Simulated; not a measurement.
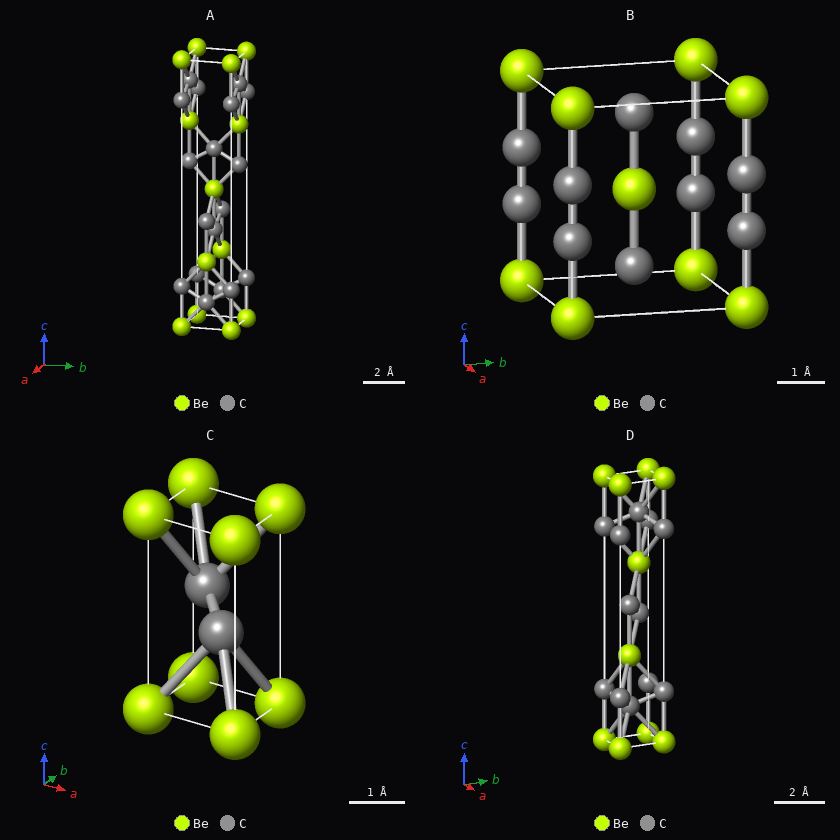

Four structures of BeC₂, each relaxed to rest (conventional cells in solid outline, small ones repeated, each panel with its own scale). Method: DFT PBE, scalar-relativistic, plane waves, PAW, without spin polarisation.

### What are the structures shown?

A: 12 atoms a cell on a body-centred tetragonal lattice, I4_1/amd; B: 6 atoms a cell on a body-centred tetragonal lattice, I4/mmm; C: 3 atoms a cell on a primitive hexagonal lattice, P-3m1; D: 9 atoms a cell on a rhombohedral (trigonal R) lattice, R-3m.

### Rank them by energy, lowest first.

D, then C (+61 meV/atom), A (+172 meV/atom) and B (+191 meV/atom), energies at zero smearing.

### Collect the results in a table.

| panel | structure | E − E(lowest) (meV/atom) | volume (Å³/atom) | gap (eV) |
| --- | --- | --- | --- | --- |
| D | R-3m | 0 | 6.4 | metal |
| C | P-3m1 | 61 | 6.5 | metal |
| A | I4_1/amd | 172 | 7.3 | metal |
| B | I4/mmm | 191 | 11.7 | 2.88 |

Some of these may be structure types tried for this composition rather than known phases, and the most stable form need not be among them. Gaps are taken on the k-mesh, the band path or extra points of each run.

Time and hardware: 4 timed runs behind this (PBE cell relaxation; inputs of 3 to 6 atoms) needed 7.8 s to 3.8 min of wall time each, on one thread of Intel Xeon 6975P-C (Granite Rapids), where recorded. Some hosts were shared, so the times are rough. The program was a development build.
